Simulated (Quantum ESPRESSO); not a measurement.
**PdRh: 7 runs along one coordinate**

System: PdRh (R-3m, 2 atoms in the cell).
Method: Kohn-Sham DFT of a periodic cell, r2SCAN, SG15 PBE 1.2, no spin polarisation (Quantum ESPRESSO 7.5).

The 7 runs differ only in the geometry, by an even scaling of the cell at fixed fractional positions. The structure derives from a Materials Project entry.

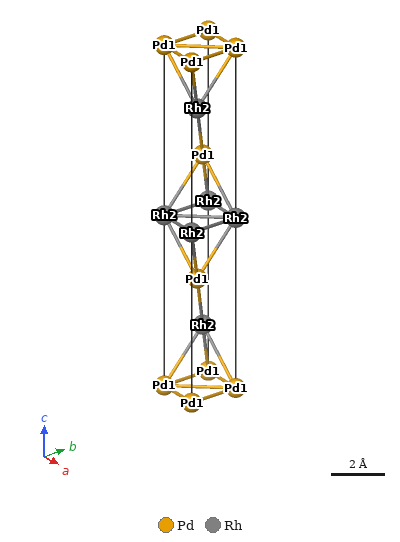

Figure 1. The structure of run 4 (ball-and-stick view of the cell 3 times as large as that of the calculation, set on its symmetry axes, seen slightly off an axis; atoms are numbered from 1 in the order of the input).

### Input of run 4
```
&CONTROL
  calculation = 'scf'
  prefix = 'pwscf'
  outdir = './tmp'
  pseudo_dir = './pseudo'
  tprnfor = .true.
  tstress = .true.
  disk_io = 'nowf'
/
&SYSTEM
  ibrav = 0
  nat = 2
  ntyp = 2
  ecutwfc = 70
  nbnd = 25
  input_dft = 'r2scan'
  occupations = 'smearing'
  smearing = 'fd'
  degauss = 0.00367493
  nosym = .true.
  nr1 = 60
  nr2 = 60
  nr3 = 60
/
&ELECTRONS
  conv_thr = 1d-08
  electron_maxstep = 120
  mixing_beta = 0.5
/
ATOMIC_SPECIES
Pd   106.4200 Pd_ONCV_PBE-1.2.upf
Rh   102.9055 Rh_ONCV_PBE-1.2.upf
CELL_PARAMETERS angstrom
   1.3792149729    0.7962901359    4.4952460509
  -1.3792149729    0.7962901359    4.4952460509
   0.0000000000   -1.5925802718    4.4952460509
ATOMIC_POSITIONS crystal
Pd     0.0000000000    0.0000000000    0.0000000000
Rh     0.5000000000    0.5000000000    0.5000000000
K_POINTS automatic
4 4 4 0 0 0
```

Command:
```bash
OMP_NUM_THREADS=1 mpirun -n 2 pw.x -nk 2 -in pw.in > pw.out
```

Run 2 differs from it as follows:
```diff
-   1.3792149729    0.7962901359    4.4952460509
-  -1.3792149729    0.7962901359    4.4952460509
-   0.0000000000   -1.5925802718    4.4952460509
+   1.3605746477    0.7855281391    4.4344920351
+  -1.3605746477    0.7855281391    4.4344920351
+   0.0000000000   -1.5710562783    4.4344920351
```

### Results, with one run withheld

| run | volume per atom (Å³) | free energy per atom, from the lowest run given (meV) | pressure (GPa) |
| --- | --- | --- | --- |
| 1 | 13.922 | 0.00 | 2.74 |
| 2 | 14.218 | ? | ? |
| 3 | 14.515 | 7.99 | −6.85 |
| 4 | 14.811 | 24.20 | −10.76 |
| 5 | 15.107 | 47.18 | −14.20 |
| 6 | 15.403 | 76.08 | −17.18 |
| 7 | 15.699 | 110.16 | −19.78 |

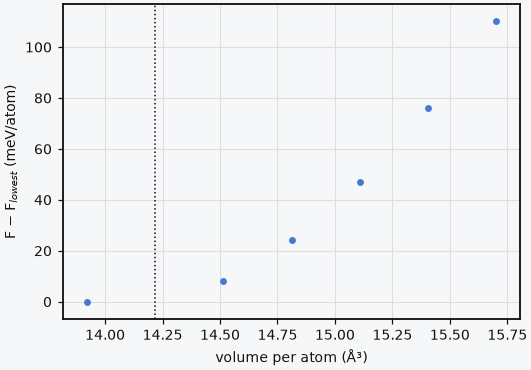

Figure 2. Free energy per atom of the runs given; the dotted line marks run 2.

Estimate the energy of run 2 from the others.

A cubic polynomial in V^(−2/3) (the Birch–Murnaghan form), fitted to the 6 runs given, misses them by at most 0.01 meV per atom. With x = V^(−2/3) − 0.16522 Å⁻², it reads F = 29.731 − 9832.4 x + 7.5568e+05 x² + 3.1906e+06 x³ (meV per atom). At run 2 it gives −0.46 meV per atom, and the run itself gives −0.45. The slope of the fit gives a pressure −dF/dV of −2.26 GPa there, and the run prints −2.37 GPa. The two needn't agree exactly: the fit is approximate, and the printed stress is taken on a finite basis. The fit has its minimum at 14.083 Å³ per atom, where V d²F/dV² gives 243 GPa. Cell shape and fractional positions are held, so this is the stiffness under even scaling; the relaxed bulk modulus wasn't computed.

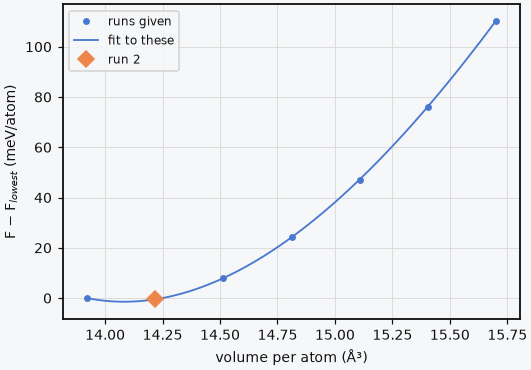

Figure 3. The fit and the withheld run.

### Some lines of the output (run 2)
```
[...]
     total energy              =    -470.41421304 Ry
     total energy              =    -470.48829423 Ry
     total energy              =    -470.48870299 Ry
     total energy              =    -470.48884672 Ry
     total energy              =    -470.48883437 Ry
     total energy              =    -470.48884310 Ry
     total energy              =    -470.48884318 Ry
     total energy              =    -470.48884320 Ry
     total energy              =    -470.48884321 Ry
     the Fermi energy is    21.5907 ev
!    total energy              =    -470.48884321 Ry
     The total energy is F=E-TS. E is the sum of the following terms:
     Computing stress (Cartesian axis) and pressure
          total   stress  (Ry/bohr**3)                   (kbar)     P=      -23.75
```

Notes: Further notes kept with the run: potentials made for another functional. Notes on the run: SCF correction compared to forces is large. Points of doubt noted for this run: coarse mesh; potentials made for another functional. The k-point mesh is coarse for a cell of this size, so the results may not be converged.

Run times: 7 timed runs behind this (r2SCAN single point; inputs of 2 atoms) needed 3.9 to 6.2 min of wall time each (median 5.8 min), on 2 MPI ranks of Intel Xeon Platinum 8375C (Ice Lake). The hosts were shared with other jobs.
